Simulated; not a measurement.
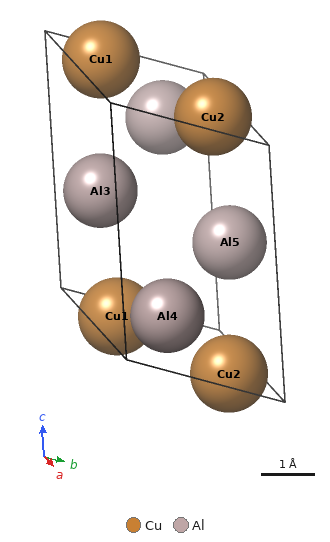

**Figure 1.** The structure as given in the input (spheres-only view of the cell of the calculation, seen slightly off an axis; atoms are numbered from 1 in the order of the input). An atom can appear more than once, as a periodic image.

## What a change does: geometry relaxation on Al2Cu

System: Al2Cu (I4/mcm, 6 atoms in the cell).
Method of run 1: Kohn-Sham DFT of a periodic cell, PBEsol with D3(BJ)-ATM, built-in PAW, no spin polarisation.

The structure derives from an entry of the Crystallography Open Database. Text and figures count atoms from 1; the logs count them from 0 in places.

Input, run 1:
```yaml
crystal:
  lattice:
    - [-3.0335, 3.0335, 2.4385]
    - [3.0335, -3.0335, 2.4385]
    - [3.0335, 3.0335, -2.4385]
  atoms:
    - { symbol: Cu, position: [0.25, 0.25, 0.0] }
    - { symbol: Cu, position: [0.75, 0.75, 0.0] }
    - { symbol: Al, position: [0.3419, 0.1581, 0.5] }
    - { symbol: Al, position: [0.8419, 0.3419, 0.1838] }
    - { symbol: Al, position: [0.6581, 0.8419, 0.5] }
    - { symbol: Al, position: [0.1581, 0.6581, 0.8162] }
hamiltonian:
  xc: pbesol
  pseudopotentials: { kind: paw }
  dispersion: d3bjatm
kpoints:
  mp_grid: { grid: [7, 7, 7] }
scf:
  occupations: { method: fermi_dirac, width: 0.05 }
output:
  forces: true
  stress: true
  eigenvalues: true
relax:
  f_tol: 0.01
  max_steps: 40
  cell: { stress_tol: 0.05 }
```

Launched with:
```bash
dft run input.yaml --threads 2 --pin off --max-ram 5632MiB --backend cpu --events-out ev --progress --plain --runs-dir out
```

Hardware: 2 threads of Arm Neoverse V2, 112 GiB of memory available, shared host.

Output, shortened to warnings, some set-up lines, iterations and results (run 1):
```
Basis set: ecut = 420 eV, 1729 PW (Γ), exchange–correlation on 72×72×72 points (8 copies of the dense FFT grid, shifted against one another)
Symmetry: 16 space group operations
k-points: 40 of 343
Initial density: superposition of atomic densities (neutral atoms: chi_scale 0, normalization atom), corrected by the library's trained network
[...]
SCF iter   1: F=—  HF=-15278.801966 eV  |F-HF|=—  |Δ(HF+E_count)|=         —  Δρ=4.54e-3  dr2=1.01e-2  ethr=1.77e-3  ⟨swp⟩=8.2  Hψ=6284  notcnv=0  defer=5
SCF iter   2: F=—  HF=-15278.797544 eV  |F-HF|=—  |Δ(HF+E_count)|=   4.42e-3  Δρ=1.34e-3  dr2=1.13e-3  ethr=2.02e-5  ⟨swp⟩=2.0  Hψ=2689  notcnv=0  defer=29
SCF iter   3: F=—  HF=-15278.797340 eV  |F-HF|=—  |Δ(HF+E_count)|=   2.05e-4  Δρ=5.68e-4  dr2=1.10e-4  ethr=2.25e-6  ⟨swp⟩=2.0  Hψ=1727  notcnv=0  defer=29
SCF iter   4: F=—  HF=-15278.797368 eV  |F-HF|=—  |Δ(HF+E_count)|=   2.78e-5  Δρ=1.28e-4  dr2=1.63e-5  ethr=2.20e-7  ⟨swp⟩=2.2  Hψ=1760  notcnv=0  defer=29
SCF iter   5: F=—  HF=-15278.797378 eV  |F-HF|=—  |Δ(HF+E_count)|=   1.02e-5  Δρ=1.80e-5  dr2=3.16e-7  ethr=3.26e-8  ⟨swp⟩=2.1  Hψ=1703  notcnv=0  defer=29
[... 30 lines ...]
SCF iter   4: F=—  HF=-15278.928732 eV  |F-HF|=—  |Δ(HF+E_count)|=   3.11e-8  Δρ=7.64e-6  dr2=1.37e-8  ethr=2.15e-10  ⟨swp⟩=2.0  Hψ=1795  notcnv=0
SCF iter   5: F=—  HF=-15278.928732 eV  |F-HF|=—  |Δ(HF+E_count)|=   3.50e-9  Δρ=2.12e-6  dr2=1.19e-9  ethr=2.74e-11  ⟨swp⟩=1.2  Hψ=1248  notcnv=0
SCF iter   6: F=-15278.928732 eV  HF=-15278.928732 eV  |F-HF|=3.64e-12  |Δ(HF+E_count)|=  2.95e-10  Δρ=3.54e-7  dr2=3.52e-11  ethr=1.00e-12  ⟨swp⟩=3.2  Hψ=4720  notcnv=0
SCF 5 converged in 6 iterations: F = -15278.928732 eV  dr2 = 3.52e-11
relax step   5: F+E_penalty+E_count = -15278.92873173 eV  Δ(F+E_penalty+E_count) = +1.818e-3 eV  max|allowed force component| = 1.991e-3 eV/Å  Δτ_max = 0.0000 Å  P = +0.010 …
basis re-selected at this cell: Δ(F+E_penalty+E_count) = +1.818e-3 eV, ΔP = -0.015 GPa vs the last step (what re-selecting the basis moved, of the pressure what is left beyond the Pulay correction that the steps carried, after the strain that the cell walked since its last selection, with what the …
SCF converged after 6 iterations
Free energy (F): -15278.928732 eV
Harris-Foulkes:  -15278.928732 eV  (|F-HF|=3.64e-12)
Internal energy: -15278.918986 eV  (E = F + TS)
E sigma→0 (E₀):  -15278.923859 eV
Entropy (-TS):   -0.009746 eV (-1.624 meV/atom)
Fermi energy:    11.225293 eV
--- Per-component energies (eV) ---
  E_band       = -900.644044
  E_kinetic    = 697.417660
  E_local      = -12277.796569  (includes V_loc(G=0)·N_el)
  E_nonlocal   = 812.871903
  E_hartree    = 5557.869758
  E_xc         = -340.597878
  E_vxc        = -353.949900  (∫ρ·V_xc dr)
  E_paw        = -5061.527567  (= ΣΔE_a)
  E_vpaw       = -894.927905  (= ΣTr[D̂ρ^β])
  E_aug_tail   = 0.000541  (compensation charges beyond the density's cutoff)
  E_ewald      = -4665.482827
  E_disp       = -2.162968  (pairwise vdW)
  E_core_change = 0.488960  (= ΣΔE_core)
  E_smearing   = -0.009746  (= −TS)
  E_closure    = -0.000000  (closes the sum)
  Σ components = -15278.928732   (vs F -15278.928732, Δ=0.00e0)
--- Forces (eV/Å), atoms counted from 1 ---
  atom   1  Cu    -0.00000000     0.00000000     0.00000000
  atom   2  Cu    -0.00000000    -0.00000000     0.00000000
  atom   3  Al     0.00199088    -0.00199088     0.00000000
  atom   4  Al    -0.00199088    -0.00199088     0.00000000
  atom   5  Al    -0.00199088     0.00199088     0.00000000
  atom   6  Al     0.00199088     0.00199088     0.00000000
  max |Σ_I F_I| component: 4.42e-17 eV/Å
--- Stress (GPa, compression-positive) ---
        0.020029       0.000000       0.000000
        0.000000       0.020029       0.000000
        0.000000       0.000000      -0.011213
  P = ⅓ Tr σ = 0.0096 GPa (0.096 kbar)
--- Relaxed structure (4 steps of the walk, 4 accepted, 1 SCFs on fresh bases) ---
  F+E_penalty+E_count = -15278.92873173 eV   max|allowed force component| = 1.991e-3 eV/Å   (the final SCF, on the basis selected at the relaxed cell)
  cell:  # Å, volume = 84.0086 Å³
    - [-2.9646981045065215, 2.9646981045065215, 2.389475511951495]
    - [2.9646981045065215, -2.9646981045065215, 2.389475511951495]
[...]
```

Run 2 used a changed input.

The two runs side by side:

| quantity | run 1 | run 2 |
| --- | --- | --- |
| outcome | converged | converged |
| free energy per atom (eV) | −2546.4881 | −2546.5231 |
| energy per atom, smearing taken to zero (eV) | −2546.4873 | −2546.5223 |
| gap on the mesh (eV) | 0.00 | 0.00 |
| pressure (GPa) | 0.01 | 0.01 |
| volume per atom (Å³) | 14.00 | 13.91 |
| largest force (eV/Å) | 0.003 | 0.003 |
| SCF iterations | 30 | 31 |
| irreducible k-points | 40 | 40 |
| wall time (shared host) | 16 s | 17 s |

Which change of the input explains these differences?

The change (lines with − go, lines with + come):
```diff
-  dispersion: d3bjatm
+  dispersion: d3bj
```

The total energies belong to different models, so their difference says nothing on which is more stable or more accurate. The volume per atom goes from 14.00 to 13.91 Å³. The SCF takes 31 iterations over all geometry steps against 30.

Output, shortened to warnings, some set-up lines, iterations and results (run 2):
```
Basis set: ecut = 420 eV, 1729 PW (Γ), exchange–correlation on 72×72×72 points (8 copies of the dense FFT grid, shifted against one another)
Symmetry: 16 space group operations
k-points: 40 of 343
Initial density: superposition of atomic densities (neutral atoms: chi_scale 0, normalization atom), corrected by the library's trained network
[...]
SCF iter   1: F=—  HF=-15278.984934 eV  |F-HF|=—  |Δ(HF+E_count)|=         —  Δρ=4.54e-3  dr2=1.01e-2  ethr=1.77e-3  ⟨swp⟩=8.2  Hψ=6284  notcnv=0  defer=5
SCF iter   2: F=—  HF=-15278.980512 eV  |F-HF|=—  |Δ(HF+E_count)|=   4.42e-3  Δρ=1.34e-3  dr2=1.13e-3  ethr=2.02e-5  ⟨swp⟩=2.0  Hψ=2689  notcnv=0  defer=29
SCF iter   3: F=—  HF=-15278.980308 eV  |F-HF|=—  |Δ(HF+E_count)|=   2.05e-4  Δρ=5.68e-4  dr2=1.10e-4  ethr=2.25e-6  ⟨swp⟩=2.0  Hψ=1727  notcnv=0  defer=29
SCF iter   4: F=—  HF=-15278.980335 eV  |F-HF|=—  |Δ(HF+E_count)|=   2.78e-5  Δρ=1.28e-4  dr2=1.63e-5  ethr=2.20e-7  ⟨swp⟩=2.2  Hψ=1760  notcnv=0  defer=29
SCF iter   5: F=—  HF=-15278.980346 eV  |F-HF|=—  |Δ(HF+E_count)|=   1.02e-5  Δρ=1.80e-5  dr2=3.16e-7  ethr=3.26e-8  ⟨swp⟩=2.1  Hψ=1703  notcnv=0  defer=29
[... 31 lines ...]
SCF iter   5: F=—  HF=-15279.138621 eV  |F-HF|=—  |Δ(HF+E_count)|=   4.88e-9  Δρ=2.57e-6  dr2=1.82e-9  ethr=3.61e-11  ⟨swp⟩=1.1  Hψ=1244  notcnv=0
SCF iter   6: F=—  HF=-15279.138621 eV  |F-HF|=—  |Δ(HF+E_count)|=  4.22e-10  Δρ=4.50e-7  dr2=6.02e-11  ethr=3.65e-12  ⟨swp⟩=1.7  Hψ=1349  notcnv=0
SCF iter   7: F=-15279.138621 eV  HF=-15279.138621 eV  |F-HF|=3.64e-12  |Δ(HF+E_count)|=  1.27e-11  Δρ=3.79e-8  dr2=3.93e-13  ethr=1.00e-12  ⟨swp⟩=4.1  Hψ=3759  notcnv=0
SCF 5 converged in 7 iterations: F = -15279.138621 eV  dr2 = 3.93e-13
relax step   5: F+E_penalty+E_count = -15279.13862106 eV  Δ(F+E_penalty+E_count) = +1.957e-3 eV  max|allowed force component| = 2.085e-3 eV/Å  Δτ_max = 0.0000 Å  P = +0.009 …
basis re-selected at this cell: Δ(F+E_penalty+E_count) = +1.957e-3 eV, ΔP = -0.016 GPa vs the last step (what re-selecting the basis moved, of the pressure what is left beyond the Pulay correction that the steps carried, after the strain that the cell walked since its last selection, with what the …
SCF converged after 7 iterations
Free energy (F): -15279.138621 eV
Harris-Foulkes:  -15279.138621 eV  (|F-HF|=3.64e-12)
Internal energy: -15279.128799 eV  (E = F + TS)
E sigma→0 (E₀):  -15279.133710 eV
Entropy (-TS):   -0.009822 eV (-1.637 meV/atom)
Fermi energy:    11.320790 eV
--- Per-component energies (eV) ---
  E_band       = -897.123555
  E_kinetic    = 698.057331
  E_local      = -12260.532996  (includes V_loc(G=0)·N_el)
  E_nonlocal   = 812.800245
  E_hartree    = 5550.791474
  E_xc         = -340.922520
  E_vxc        = -354.370383  (∫ρ·V_xc dr)
  E_paw        = -5061.413071  (= ΣΔE_a)
  E_vpaw       = -894.661319  (= ΣTr[D̂ρ^β])
  E_aug_tail   = 0.000555  (compensation charges beyond the density's cutoff)
  E_ewald      = -4676.011306
  E_disp       = -2.387470  (pairwise vdW)
  E_core_change = 0.488960  (= ΣΔE_core)
  E_smearing   = -0.009822  (= −TS)
  E_closure    = -0.000000  (closes the sum)
  Σ components = -15279.138621   (vs F -15279.138621, Δ=0.00e0)
--- Forces (eV/Å), atoms counted from 1 ---
  atom   1  Cu     0.00000000     0.00000000    -0.00000000
  atom   2  Cu     0.00000000     0.00000000     0.00000000
  atom   3  Al     0.00208473    -0.00208473     0.00000000
  atom   4  Al    -0.00208473    -0.00208473    -0.00000000
  atom   5  Al    -0.00208473     0.00208473     0.00000000
  atom   6  Al     0.00208473     0.00208473    -0.00000000
  max |Σ_I F_I| component: 1.99e-17 eV/Å
--- Stress (GPa, compression-positive) ---
        0.022454      -0.000000      -0.000000
       -0.000000       0.022454       0.000000
       -0.000000       0.000000      -0.018615
  P = ⅓ Tr σ = 0.0088 GPa (0.088 kbar)
--- Relaxed structure (4 steps of the walk, 4 accepted, 1 SCFs on fresh bases) ---
  F+E_penalty+E_count = -15279.13862106 eV   max|allowed force component| = 2.085e-3 eV/Å   (the final SCF, on the basis selected at the relaxed cell)
  cell:  # Å, volume = 83.4563 Å³
    - [-2.95811805415719, 2.9581180541571896, 2.384339920358847]
    - [2.95811805415719, -2.9581180541571896, 2.384339920358847]
[...]
```
